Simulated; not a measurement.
```
CELL_PARAMETERS angstrom
7.73375 0.00000 0.00000
0.00000 7.73375 0.00000
0.00000 0.00000 25.03508
ATOMIC_POSITIONS crystal
In 0.25000 0.25000 0.31955
In 0.25000 0.75000 0.31955
In 0.75000 0.25000 0.31955
In 0.75000 0.75000 0.31955
P 0.50000 0.50000 0.31955
P 0.50000 0.00000 0.31955
P 0.00000 0.50000 0.31955
P 0.00000 0.00000 0.31955
In 0.49902 0.49962 0.42955
In 0.50047 0.99917 0.42965
In 0.99974 0.50069 0.42988
In 0.00131 0.00052 0.42946
P 0.75020 0.74917 0.42713
P 0.75047 0.25040 0.42874
P 0.24964 0.74916 0.43042
P 0.25040 0.25070 0.42704
In 0.75005 0.75080 0.53229
In 0.74937 0.25241 0.53547
In 0.25040 0.75438 0.54085
In 0.24957 0.25190 0.53257
P 0.01253 0.01430 0.54044
P 0.98356 0.51006 0.54233
P 0.51560 0.99144 0.54074
P 0.48738 0.48749 0.54135
C 0.40997 0.76069 0.66492
N 0.24756 0.71208 0.63874
C 0.09414 0.78251 0.66528
H 0.40930 0.72759 0.70781
H 0.43047 0.90038 0.66041
H 0.51706 0.69327 0.64516
H 0.23816 0.58014 0.63671
H 0.09211 0.75025 0.70822
H 0.97822 0.72996 0.64593
H 0.09267 0.92356 0.66056
```

Level of theory: DFT PBE+D3(BJ), scalar-relativistic, plane waves, PAW.

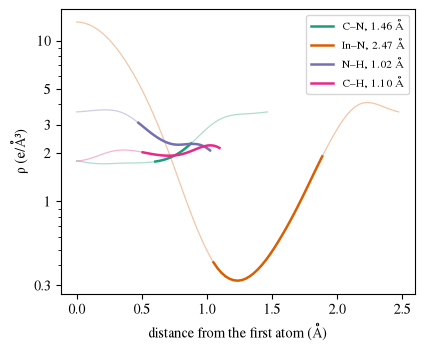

In12P12H7C2N (slab). Valence electron density along straight lines between neighbouring atoms. Thin, pale parts lie inside the atomic spheres.

Core electrons are frozen (PAW), and the valence fields are smoothed inside the atomic spheres.

### What can be read from the curves?

C–N (1.46 Å): ρ at the midpoint is about 1.9 e/Å³.
In–N (2.47 Å): ρ at the midpoint is about 0.32 e/Å³.
N–H (1.02 Å): ρ is about 2.9 e/Å³ halfway.
C–H (1.10 Å): the density is about 2 e/Å³ at the midpoint.

Cost: the PBE+D3(BJ) single point behind this (34 atoms in its input) needed 64 s on 4 threads of Intel Xeon at 2.5 GHz (Skylake/Cascade Lake), with a peak memory of 4.1 GiB. Launch command: `dft run input.yaml --threads 4 --pin off --max-ram 10240MiB --backend cpu --events-out ev --progress --plain --runs-dir out`. The host was shared, so the time is rough. The program was a development build.
